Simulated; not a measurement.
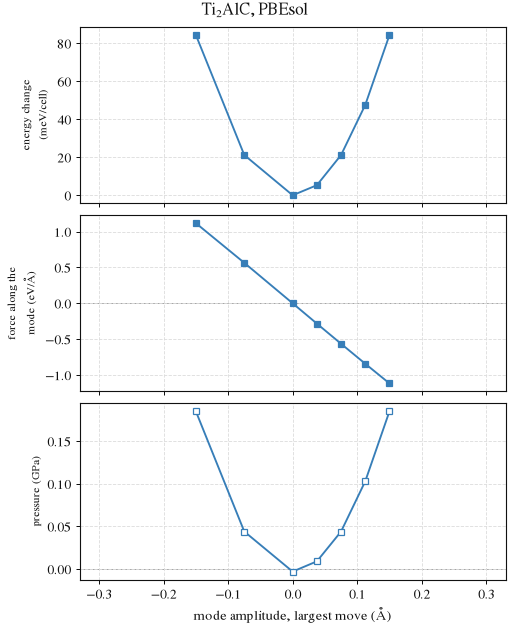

The picture above shows the energy change, force along the mode and pressure against mode amplitude for Ti₂AlC, space group P6_3/mmc (No. 194).

Starting cell:
```yaml
crystal:
  lattice:
    - [3.03791, 0.00000, 0.00000]
    - [-1.51895, 2.63091, 0.00000]
    - [0.00000, 0.00000, 13.63650]
  atoms:
    - { symbol: Ti, position: [0.33333, 0.66667, 0.08328] }
    - { symbol: Ti, position: [0.66667, 0.33333, 0.58328] }
    - { symbol: Ti, position: [0.66667, 0.33333, 0.91672] }
    - { symbol: Ti, position: [0.33333, 0.66667, 0.41672] }
    - { symbol: Al, position: [0.33333, 0.66667, 0.75000] }
    - { symbol: Al, position: [0.66667, 0.33333, 0.25000] }
    - { symbol: C, position: [0.00000, 0.00000, 0.00000] }
    - { symbol: C, position: [0.00000, 0.00000, 0.50000] }
```

Displacement pattern for amplitude 1 (x, y, z for each atom, in the order of the cell):
```
atom      x      y     z
 Ti1  -0.71  -0.71  0.00
 Ti2   0.71   0.71  0.00
 Ti3  -0.71  -0.71  0.00
 Ti4   0.71   0.71  0.00
 Al5   0.00   0.00  0.00
 Al6   0.00   0.00  0.00
  C7  -0.70  -0.70  0.00
  C8   0.70   0.70  0.00
```

Calculation: a normal mode of the cell frozen into a crystal at growing amplitude, by plane-wave density functional theory with PAW datasets, free energies less that of the undisturbed cell, pressure positive in compression; scalar-relativistic. Level: PBEsol, no spin polarisation.

wave cutoff 420 eV; k mesh 18×18×4; occupations Gaussian; smearing width 0.15 eV; k shift (0, 0, 0) (mesh steps); start relaxed.

The points at mode amplitude −0.225, −0.075, 0.15 and 0.3 follow from computed ones by symmetry.

The points at mode amplitude −0.3000 Å, −0.2250 Å, 0.1875 Å, 0.2250 Å, 0.2625 Å and 0.3000 Å are left out of the plot. What values does the calculation give there?

```csv
"mode amplitude, largest move (Å)",energy change (meV/cell),force along the mode (eV/Å),pressure (GPa)
-0.3000,330.4,2.14,0.731
-0.2250,188.2,1.65,0.416
0.1875,131.3,-1.39,0.290
0.2250,188.2,-1.65,0.416
0.2625,254.7,-1.90,0.564
0.3000,330.4,-2.14,0.731
```

Timing: 9 of the runs behind this (PBEsol single point; inputs of 8 atoms) took 6.2 to 27 s of wall time each (median 23 s), on 2 threads of AMD EPYC 9R45 (Zen 5). Launch command: `dft run input.yaml --threads 2 --pin off --max-ram 5120MiB --backend cpu --events-out ev --progress --plain --runs-dir out`. The hosts were shared, and the program was a development build.
